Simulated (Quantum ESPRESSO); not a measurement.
System: ZrO₂, space group P4_2/nmc, 6 atoms in the cell.

```xyz
6
Lattice="3.5961 0.0000 0.0000 0.0000 3.5961 0.0000 0.0000 0.0000 5.1770" Properties=species:S:1:pos:R:3 pbc="T T T"
Zr    1.7980    1.7980    2.5885
Zr    0.0000    0.0000    0.0000
O     1.7980    0.0000    4.1261
O     1.7980    0.0000    1.5376
O     0.0000    1.7980    3.6394
O     0.0000    1.7980    1.0509
```

Quantum ESPRESSO 7.5; PBEsol, GBRV 1.5 PBEsol, no spin polarisation, no spin-orbit coupling, 7×7×5 k mesh, 612 eV cutoff.

What will the band structure look like? The path is Γ–X–M–Γ–Z–R–A–Z|X–R|M–A.

The bands leave a gap. The gap along this path is 3.95 eV and indirect, from the valence-band top between M and Γ to the conduction-band bottom at Γ; the smallest direct gap is 4.07 eV, at Γ. At Z the top valence band lies only 0.04 eV lower. The top valence band spans 0.9 eV and the lowest conduction band 1.2 eV. The direct gaps are 5.18 eV at A, 4.49 eV at X and 4.57 eV at Z.

LDA, GGA and most meta-GGA functionals understate gaps. The usual form of ZrO2 is monoclinic.

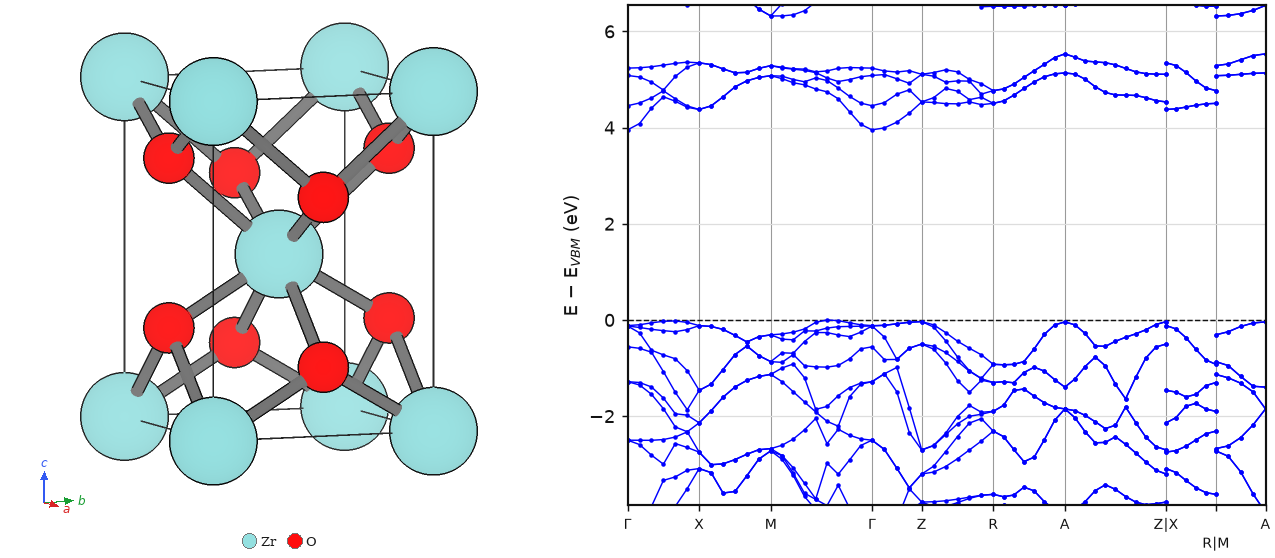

Band structure, beside the structure. Energies are counted from the top of the valence band.

Timing: the PBEsol band structure behind this (6 atoms in its input) took 54 s (wall time) on 2 MPI ranks of Arm Neoverse V1. The host was shared, so the time is rough.
